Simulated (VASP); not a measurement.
# Two runs on MnI2

System: MnI2 (6 atoms in the cell).
Method of run 1: Kohn-Sham DFT of a periodic cell, PBEsol, DFT+U, VASP PAW PBE potentials, recommended, spin-polarised (VASP 6.6.1).

The structure derives from an entry of the Crystallography Open Database. 

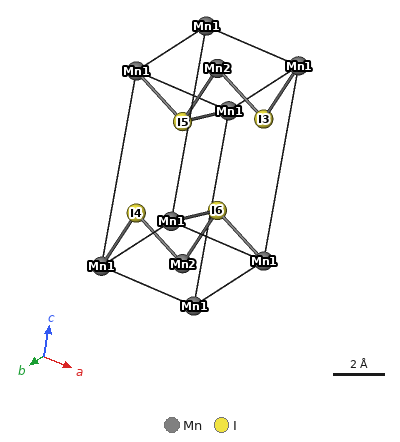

Figure 1. The structure (ball-and-stick view of the reduced cell, seen at an oblique angle; atoms are numbered from 1 in the order of the input). Near neighbours in the crystal (not all of them lie inside the picture): Mn has 6 I at 2.95 Å; I has 3 Mn at 2.95 Å.

### INCAR, run 1
```
PREC     = Accurate       # precision mode
ENCUT    = 520            # plane-wave cutoff, eV
EDIFF    = 1E-6           # SCF threshold, eV
ISMEAR   = 0              # smearing method
SIGMA    = 0.05           # smearing width, eV
LREAL    = F              # projectors in reciprocal space
LASPH    = T              # aspherical terms in the spheres
NELM     = 100            # most SCF steps
ALGO     = Fast           # electronic algorithm
ISIF     = 2              # what is computed and relaxed
LWAVE    = F              # write WAVECAR
LCHARG   = T              # write CHGCAR
ISPIN    = 2              # spin polarisation
MAGMOM   = 4 -4 0 0 0 0   # initial moments
LORBIT   = 11             # projections on sites
LMAXMIX  = 4              # l up to which the mixer works
LDAU     = T              # DFT+U
LDAUTYPE = 2            
LDAUL    = 2 -1           # shell
LDAUU    = 4 0            # U, eV
LDAUJ    = 0 0          
LDAUPRINT= 1            
GGA      = PS             # functional
LELF     = T              # ELF
LVHAR    = T            
NBANDS   = 40             # bands
```

### KPOINTS, run 1
```
Automatic mesh
0
Gamma
  6 6 4
```

### POSCAR, run 1
```
MnI2
1.0
    4.1600013200      0.0000000000      0.0000000000
   -2.0800006600      3.6026668200      6.8199991000
    0.0000000000      0.0000000000     13.6399982000
Mn I
2 4
Direct
    0.0000000000      0.0000000000      0.0000000000
    0.0000000000      0.0000000000      0.5000000000
    0.3333333333      0.6666666667      0.7916666667
    0.6666666667      0.3333333333      0.2083333334
    0.3333333333      0.6666666667      0.2916666666
    0.6666666667      0.3333333333      0.7083333334
```

Launched with:
```bash
cat potpaw_PBE.64/Mn_pv/POTCAR potpaw_PBE.64/I/POTCAR > POTCAR
mpirun -np 1 vasp_std > vasp.out
```

Hardware: 1 thread of Intel Xeon @ 2.50GHz (Skylake/Cascade Lake), 64 GiB of memory available, shared host.

### OSZICAR and lines of OUTCAR (run 1)
```
N       E                     dE             d eps       ncg     rms          rms(c)
DAV:   1     0.432106867240E+03    0.43211E+03   -0.25910E+04  8576   0.121E+03
DAV:   2     0.133183231822E+02   -0.41879E+03   -0.39799E+03  8144   0.294E+02
DAV:   3    -0.230914560794E+02   -0.36410E+02   -0.35983E+02  8944   0.883E+01
DAV:   4    -0.242083679559E+02   -0.11169E+01   -0.11157E+01  9232   0.155E+01
DAV:   5    -0.242378783276E+02   -0.29510E-01   -0.29509E-01 10168   0.260E+00    0.138E+01
RMM:   6    -0.253856035818E+02   -0.11477E+01   -0.17198E+01  8023   0.182E+01    0.143E+01
RMM:   7    -0.262700742333E+02   -0.88447E+00   -0.93678E-01  8594   0.443E+00    0.794E+00
RMM:   8    -0.262528657310E+02    0.17209E-01   -0.16365E-01  8968   0.213E+00    0.475E+00
RMM:   9    -0.262642671749E+02   -0.11401E-01   -0.56890E-02  8864   0.150E+00    0.835E-01
RMM:  10    -0.262682088143E+02   -0.39416E-02   -0.15991E-02  9182   0.749E-01    0.319E-01
RMM:  11    -0.262700226684E+02   -0.18139E-02   -0.28857E-03  9061   0.341E-01    0.112E-01
RMM:  12    -0.262702548771E+02   -0.23221E-03   -0.65387E-04  9591   0.163E-01    0.506E-02
RMM:  13    -0.262702958598E+02   -0.40983E-04   -0.20019E-04  9065   0.914E-02    0.245E-02
RMM:  14    -0.262703076408E+02   -0.11781E-04   -0.54246E-05 10075   0.479E-02    0.154E-02
RMM:  15    -0.262703105240E+02   -0.28832E-05   -0.11613E-05  8927   0.193E-02    0.550E-03
RMM:  16    -0.262703107346E+02   -0.21055E-06   -0.24963E-06  7348   0.862E-03
   1 F= -.26270311E+02 E0= -.26270311E+02  d E =-.213686E-17  mag=     0.0000
[... from OUTCAR:]
  free energy    TOTEN  =       -26.27031073 eV
  energy without entropy =      -26.27031073  energy(sigma->0) =      -26.27031073
 E-fermi :   3.2892     XC(G=0):  -8.7608     alpha+bet : -8.9522
  free  energy   TOTEN  =       -26.2703107346 eV
  energy  without entropy=      -26.2703107346  energy(sigma->0) =      -26.27031073
```

Run 2 used a changed input.

### The two runs side by side

```csv
quantity,run 1,run 2
outcome,converged,converged
free energy per atom (eV),−4.3784,−4.3790
gap on the mesh (eV),2.60,2.48
net moment of the cell (μB),0.00,10.00
pressure (GPa),−1.20,−1.18
largest force (eV/Å),0.317,0.314
SCF iterations,16,16
irreducible k-points,47,47
plane waves at Γ,5548,5548
```

Which change of the input explains these differences?

The change (lines with − go, lines with + come):
```diff
-MAGMOM   = 4 -4 0 0 0 0   # initial moments
+MAGMOM   = 4 4 0 0 0 0    # initial moments
```

With the same functional and potentials, run 2 lies 0.6 meV per atom lower. The gap on the mesh goes from 2.60 to 2.48 eV. The net moment of the cell goes from 0.00 to 10.00 μB. The number of SCF iterations is the same.

### OSZICAR and lines of OUTCAR (run 2)
```
N       E                     dE             d eps       ncg     rms          rms(c)
DAV:   1     0.432971741346E+03    0.43297E+03   -0.25957E+04  8576   0.121E+03
DAV:   2     0.117760698512E+02   -0.42120E+03   -0.39786E+03  8344   0.293E+02
DAV:   3    -0.231505794739E+02   -0.34927E+02   -0.34474E+02  8992   0.867E+01
DAV:   4    -0.241820290220E+02   -0.10314E+01   -0.10304E+01  9144   0.147E+01
DAV:   5    -0.242106303447E+02   -0.28601E-01   -0.28600E-01 10016   0.252E+00    0.140E+01
RMM:   6    -0.253643311281E+02   -0.11537E+01   -0.17347E+01  7966   0.178E+01    0.143E+01
RMM:   7    -0.262744520912E+02   -0.91012E+00   -0.94137E-01  8546   0.428E+00    0.784E+00
RMM:   8    -0.262571021024E+02    0.17350E-01   -0.15663E-01  8852   0.200E+00    0.480E+00
RMM:   9    -0.262671502977E+02   -0.10048E-01   -0.53306E-02  8711   0.145E+00    0.790E-01
RMM:  10    -0.262713621221E+02   -0.42118E-02   -0.14695E-02  9129   0.732E-01    0.311E-01
RMM:  11    -0.262735691399E+02   -0.22070E-02   -0.27051E-03  9085   0.322E-01    0.105E-01
RMM:  12    -0.262737480315E+02   -0.17889E-03   -0.56659E-04  9382   0.150E-01    0.496E-02
RMM:  13    -0.262737627968E+02   -0.14765E-04   -0.19230E-04  9058   0.840E-02    0.281E-02
RMM:  14    -0.262737693254E+02   -0.65287E-05   -0.38436E-05  9769   0.411E-02    0.161E-02
RMM:  15    -0.262737731763E+02   -0.38509E-05   -0.11876E-05  8879   0.204E-02    0.717E-03
RMM:  16    -0.262737735189E+02   -0.34254E-06   -0.21882E-06  6922   0.841E-03
   1 F= -.26273774E+02 E0= -.26273774E+02  d E =-.287393E-19  mag=    10.0000
[... from OUTCAR:]
  free energy    TOTEN  =       -26.27377352 eV
  energy without entropy =      -26.27377352  energy(sigma->0) =      -26.27377352
 E-fermi :   3.4119     XC(G=0):  -8.7605     alpha+bet : -8.9522
  free  energy   TOTEN  =       -26.2737735189 eV
  energy  without entropy=      -26.2737735189  energy(sigma->0) =      -26.27377352
```

Timing: two timed runs behind this (PBEsol+U single point; inputs of 6 atoms) took 24 min of wall time each, on one MPI rank of Intel Xeon Platinum 8259CL (Skylake/Cascade Lake). The machines were shared with other jobs, which can slow a run.
